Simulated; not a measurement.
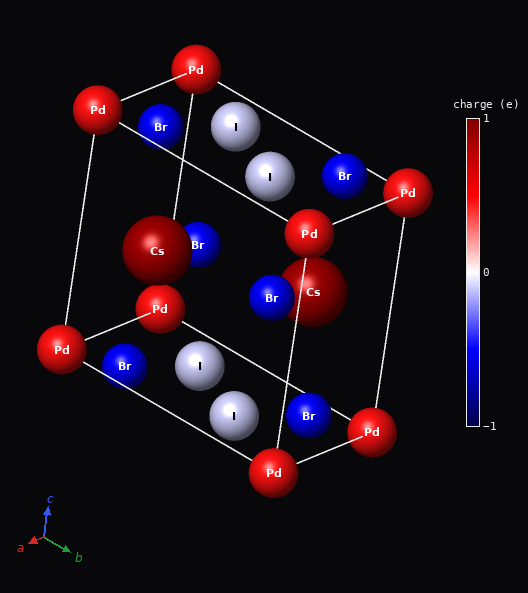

Spheres-only drawing of the structure, looking slightly off an axis. The box is the simulation cell; atoms on or close to its faces, edges and corners are drawn wherever they repeat. The atoms of this Cs2PdI2Br4 cell are coloured by their Bader charge.

Method used: DFT, PAW plane waves, r2SCAN. It ran with a cutoff energy of 500 eV, k-points on a 4×4×4 grid, Fermi-Dirac smearing of 0.1 eV, no spin polarisation.

Q: What charges do the elements carry?

A: Most positive: Cs; most negative: Br. Charges: about Cs +0.9 e; Pd +0.5 e; I -0.1 e; Br -0.5 e.

The geometry is that of a structure as deposited in the Crystallography Open Database, scaled to 101.1 % of the listed volume, without relaxation. A calculation with the program used it as input.

Time and hardware: the run behind this (9 atoms in its input) took 2.7 min of wall time on one thread (processor not recorded). The program was a development build.
